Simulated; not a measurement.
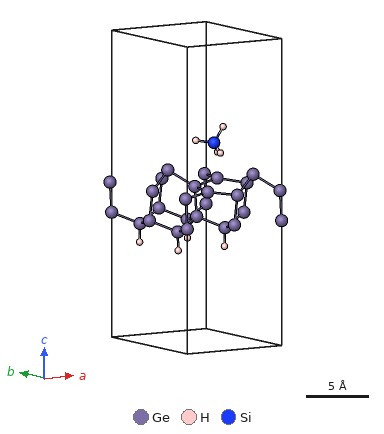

Structure drawing (ball-and-stick), viewed from the side at a slight tilt. Lines trace the edges of the simulation cell. Finite groups of bonded atoms are drawn whole.

SiGe16H8, a = 8.06 Å, b = 8.06 Å, c = 25.63 Å, α = 90.00°, β = 90.00°, γ = 120.00°.

Calculation details: unnamed code, DFT PBE+D3(BJ), scalar-relativistic, plane waves, PAW; a cutoff energy of 420 eV, a 3×3×1 k-point grid, Gaussian smearing of 0.1 eV, no spin polarisation.

Classify it as metallic or gapped, with the value.

A semiconductor at this level, with a gap of 0.15 eV on the k-mesh (the true edges may lie between mesh points, so the gap can be somewhat smaller).

The starting point was a measured structure from the Crystallography Open Database, from which, or from its relaxed cell, a slab was cut and an adsorbate added. Earlier steps of the study may have refined or changed the cell and positions. It was the input of a calculation with the program.

Run time: the PBE+D3(BJ) single point behind this (25 atoms in its input) needed 19 s of wall time on 4 threads of Intel Xeon Platinum 8488C (Sapphire Rapids), with a peak memory of 3.7 GiB. The host was shared with other jobs. The program was a development build.
